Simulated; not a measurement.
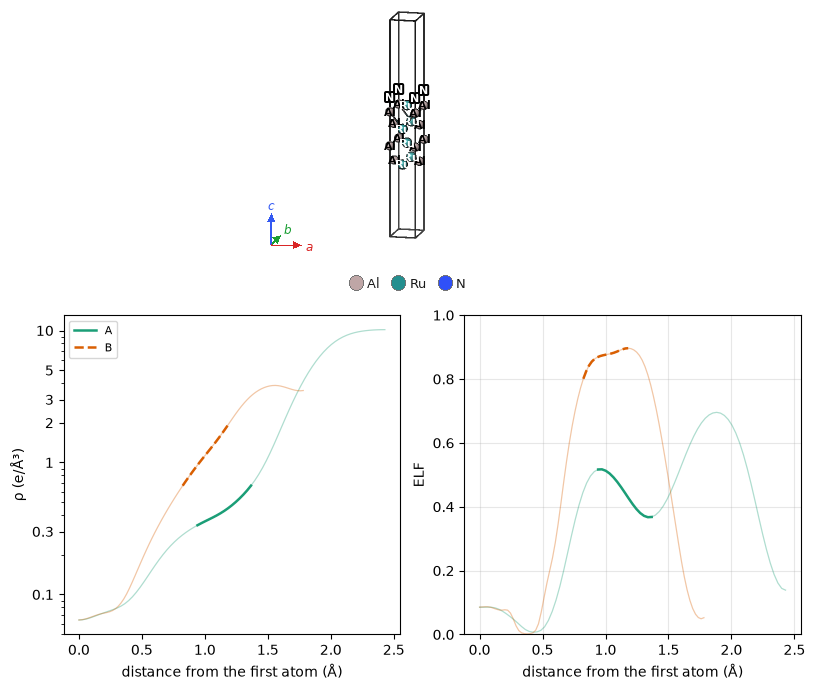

Al₄Ru₄N (slab). Valence pseudo-density and ELF along straight lines between neighbouring atoms. Thin, pale parts lie inside the atomic spheres. The structure is drawn too.

Relaxed with some atoms or directions held in place (force components of up to 0.5 eV/Å remain); computed without spin polarisation.

Level of theory: DFT PBEsol, scalar-relativistic, plane waves, PAW.

The density is the valence pseudo-density of a PAW calculation; it isn't the true density close to the nuclei.

```cif
data_structure
_symmetry_space_group_name_H-M 'P 1'
_symmetry_Int_Tables_number 1
_cell_length_a 2.9764
_cell_length_b 4.2093
_cell_length_c 25.3139
_cell_angle_alpha 90.000
_cell_angle_beta 90.000
_cell_angle_gamma 90.000
_cell_volume 317.15
loop_
_atom_site_label
_atom_site_type_symbol
_atom_site_fract_x
_atom_site_fract_y
_atom_site_fract_z
_atom_site_occupancy
Al1 Al 0.00000 0.50000 0.33578 1
Ru1 Ru 0.50000 0.00000 0.33578 1
Al2 Al 0.00000 0.00000 0.41893 1
Ru2 Ru 0.50000 0.50000 0.41893 1
Al3 Al 0.00000 0.50000 0.50450 1
Ru3 Ru 0.50000 0.00000 0.49970 1
Al4 Al 0.00000 0.00000 0.57556 1
Ru4 Ru 0.50000 0.50000 0.59187 1
N1 N 0.00000 0.00000 0.64593 1
```

**Which curve belongs to which contact (Al–N and Al–Ru)? The first atom named is at distance zero.**

Curve A: Al–Ru (2.43 Å): ρ is about 0.47 e/Å³ halfway; the ELF is about 0.40 at the midpoint. Curve B: Al–N (1.78 Å): the density is about 0.82 e/Å³ at the midpoint; the ELF peaks at about 0.90 in the valence shell of N, 0.6 Å from its nucleus, and is about 0.85 at the midpoint.

The PBEsol relaxation behind this (9 atoms in its input) took 2.5 min of wall time on 2 threads of Intel Xeon Platinum 8259CL (Skylake/Cascade Lake), with a peak memory of 0.72 GiB. The command was `dft run input.yaml --threads 2 --pin off --max-ram 5120MiB --backend cpu --events-out ev --progress --plain --runs-dir out`. The host was shared, and the program was a development build.
